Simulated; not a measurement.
Al2Ru (3 atoms in the cell), run with an electronic-structure code.

```
crystal:
  lattice:
    - [-1.5748567108, 1.5748567108, 4.2372364806]
    - [1.5748567108, -1.5748567108, 4.2372364806]
    - [1.5748567108, 1.5748567108, -4.2372364806]
  atoms:
    - { symbol: Al, position: [0.6593576068, 0.6593576068, 0.0] }
    - { symbol: Al, position: [0.3406423932, 0.3406423932, 0.0] }
    - { symbol: Ru, position: [0.0, 0.0, 0.0] }
basis:
  ecutwfc: 420
kpoints:
  mp_grid: { grid: [1, 1, 1] }
hamiltonian:
  xc: pbe
scf:
  occupations: { method: gaussian, width: 0.1 }
  max_iter: 80
output:
  forces: true
  eigenvalues: true
  stress: true
```

Run as:
```bash
dft run input.yaml --threads 1 --pin off --max-ram 2560MiB --backend cpu --events-out ev --progress --plain --runs-dir out
```

> What does the convergence history look like?

Converged, in 9 iterations. The residual falls almost steadily, with no more than small rises or pauses. The input holds a fault (one k-point for a small cell). The SCF closed all the same, which doesn't make the results meaningful for the real system.

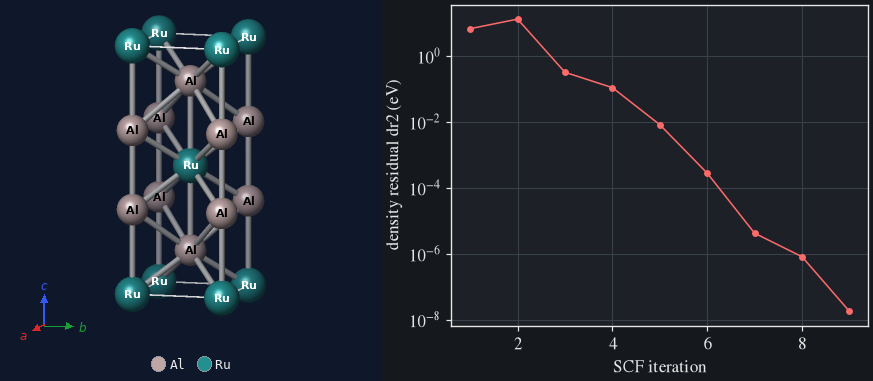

Beside the plot: the structure in its conventional cell.

SCF iterations of a calculation: density residual dr2. The starting density is a sum of atomic densities corrected by a trained network.
